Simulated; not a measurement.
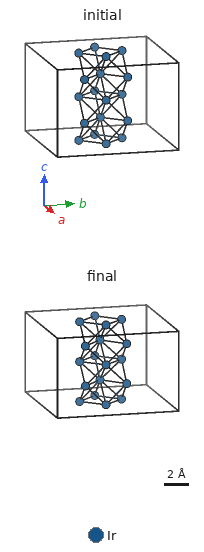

The structure of a wire of composition Ir before (top) and after (bottom) a relaxation, at one scale.

The picture is a ball-and-stick view of the 2 repeat of the cell, with the vacuum cut short, seen slightly off an axis.

Case: wire along [0 0 1], 7 atoms a period.

Method: DFT PBE, scalar-relativistic, plane waves, PAW.

The input:
```yaml
crystal:
  lattice:
    - [12.9, 0.0, 0.0]
    - [0.0, 13.2, 0.0]
    - [0.0, 0.0, 3.8706609772]
  atoms:
    - { symbol: Ir, position: [0.3499743807, 0.5, 0.0] }
    - { symbol: Ir, position: [0.6500256193, 0.5, 0.0] }
    - { symbol: Ir, position: [0.6500256193, 0.3533840539, 0.5] }
    - { symbol: Ir, position: [0.6500256193, 0.6466159461, 0.5] }
    - { symbol: Ir, position: [0.5, 0.5, 0.5] }
    - { symbol: Ir, position: [0.5, 0.3533840539, 0.0] }
    - { symbol: Ir, position: [0.5, 0.6466159461, 0.0] }
basis:
  ecutwfc: 420
kpoints:
  mp_grid: { grid: [1, 1, 14] }
hamiltonian:
  xc: pbe
scf:
  occupations: { method: gaussian, width: 0.05 }
output:
  forces: true
  stress: true
  eigenvalues: true
  populations: true
  write_density: true
  write_potential: true
  elf: true
  volumetric_format: npy
relax:
  adjacent_minimum: "off"
  f_tol: 0.02
  max_steps: 45
  cell: { fix: [a, b, alpha, beta, gamma], stress_tol: 0.03 }
```

Run as
```bash
dft run input.yaml --threads 4 --pin off --max-ram 11264MiB --backend cpu --events-out ev --progress --plain --runs-dir out
```

### What changed between the two?

The energy falls by 1.918 eV per cell of the calculation in 6 accepted moves (7 points after the start). The largest force component goes from 3.1 to 0.0071 eV/Å. At 1 point the geometry stayed and the basis and grid were re-selected for the new cell (energy shift of 6.6 meV per cell of the calculation at most each time). The atom that moves furthest relative to the structure's centre is Ir5 (0.14 Å). Along the periodic axis the drawn cell goes c 7.741 → 7.075 Å (−8.6 %). Among the contacts that change: Ir1–Ir5 2.737 → 2.475 Å, Ir3–Ir6 2.737 → 2.551 Å, Ir2–Ir3 2.737 → 2.562 Å, Ir5–Ir6 2.737 → 2.589 Å. Bond angles that change, for instance: Ir4–Ir7–Ir5 60.0° → 65.2°, Ir1–Ir7–Ir5 60.0° → 55.6°, Ir5–Ir7–Ir5 90.0° → 86.2°.

Limits of the set-up: the k-point mesh may be coarse for a cell with partly filled bands.

Timing: the PBE cell relaxation behind this (7 atoms in its input) took 85 s of wall time on 4 threads of Arm Neoverse V2, with a peak memory of 1.3 GiB. The host was shared, so the time is rough. The program was a development build.
